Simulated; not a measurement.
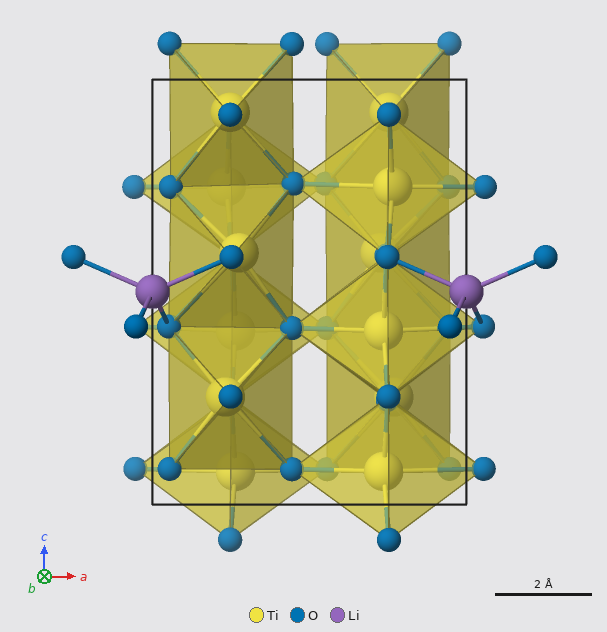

We look at a polyhedral model of the crystal along the b axis. The simulation cell is outlined; an atom on or near a face, edge or corner is repeated at each equivalent position. A few atoms beyond the faces are included.

The cell is given by a = 6.567 Å, b = 6.567 Å, c = 8.892 Å, α = 90.00°, β = 90.00°, γ = 90.00°.

The composition is LiTi12O24.

Question: How many neighbours does Li have, and of what kind?

Answer: Each Li has four O at about 1.8 Å. Some metal-metal contacts may not be counted.

Question: How many neighbours does Ti have, and of what kind?

Answer: Each Ti has six O in a distorted octahedral arrangement at about 1.8 to 2.1 Å. Some metal-metal contacts may not be counted.

Question: How do the bonded atoms link up through the crystal?

Answer: The bonds build a three-dimensional framework.

Question: Identify the polyhedra and their connectivity.

Answer: The polyhedra are TiO6 octahedra; they share corners and edges.

The cell started as a structure listed in the Materials Project, repeated into a supercell with a point defect put in. Later steps of the study changed the cell or its atoms. The atoms were relaxed in a fixed cell with the program, DFT PBE, scalar-relativistic, plane waves, PAW.

The PBE relaxation behind this (37 atoms in its input) took 2.2 min on 4 threads of Arm Neoverse V2, with a peak memory of 1.5 GiB. Launch command: `dft run input.yaml --threads 4 --pin off --max-ram 10240MiB --backend cpu --events-out ev --progress --plain --runs-dir out`. The host was shared, so the time is rough. The program was a development build.
